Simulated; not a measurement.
Read the following structure.

```cif
data_structure
_symmetry_space_group_name_H-M 'F m -3 m'
_symmetry_Int_Tables_number 225
_cell_length_a 5.0226
_cell_length_b 5.0226
_cell_length_c 5.0226
_cell_angle_alpha 90.000
_cell_angle_beta 90.000
_cell_angle_gamma 90.000
_cell_volume 126.70
loop_
_atom_site_label
_atom_site_type_symbol
_atom_site_symmetry_multiplicity
_atom_site_Wyckoff_symbol
_atom_site_fract_x
_atom_site_fract_y
_atom_site_fract_z
_atom_site_occupancy
Hf1 Hf 4 a 0.00000 0.00000 0.00000 1
O1 O 8 c 0.25000 0.75000 0.75000 1
```

### Give a crystallographic description of this input.

Formula: HfO2. Its lattice is face-centred cubic, its space group Fm-3m (No. 225). In terms of structure types, this is fluorite (CaF₂ type). Counting shared atoms by their share gives 4 Hf, 8 O, or 12 atoms. The polyhedra are HfO8 cubes; they share edges. The neighbours of Hf are eight O in a cubic arrangement at 2.17 Å. Around each O lie four Hf in a tetrahedral arrangement at 2.17 Å. Some metal-metal contacts may not be counted. The bonds build a three-dimensional framework.

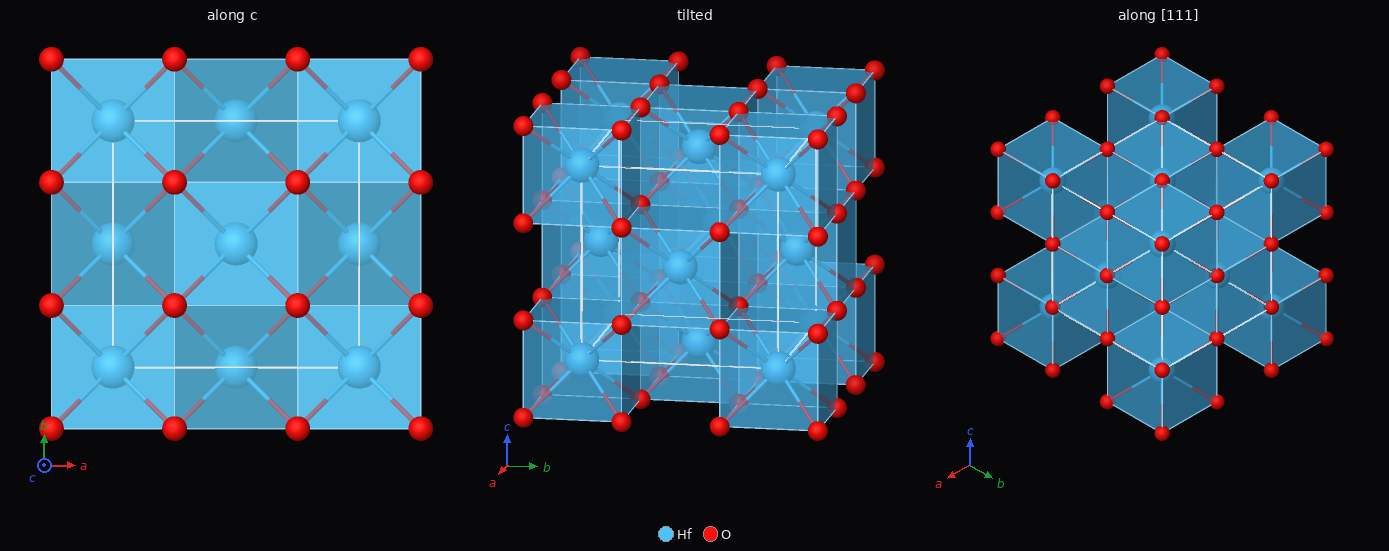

The crystal in a polyhedral representation, seen along the c axis, slightly off an axis and along [111]. The frame is the conventional unit cell; atoms at its boundary are shown with their periodic copies. Some neighbours outside the box are added. Colours: hafnium blue, oxygen red.

Provenance: a structure as deposited in the Crystallography Open Database. The cell was then strained or its atoms displaced on purpose. A calculation with the program used it as input.

The PBE phonon run behind this took 48 s on one thread of Arm Neoverse V1, with a peak memory of 0.57 GiB. Command: `dft run input.yaml --threads 1 --pin off --max-ram 3072MiB --backend cpu --events-out ev --progress --plain --runs-dir out`. The host was shared, and the program was a development build.
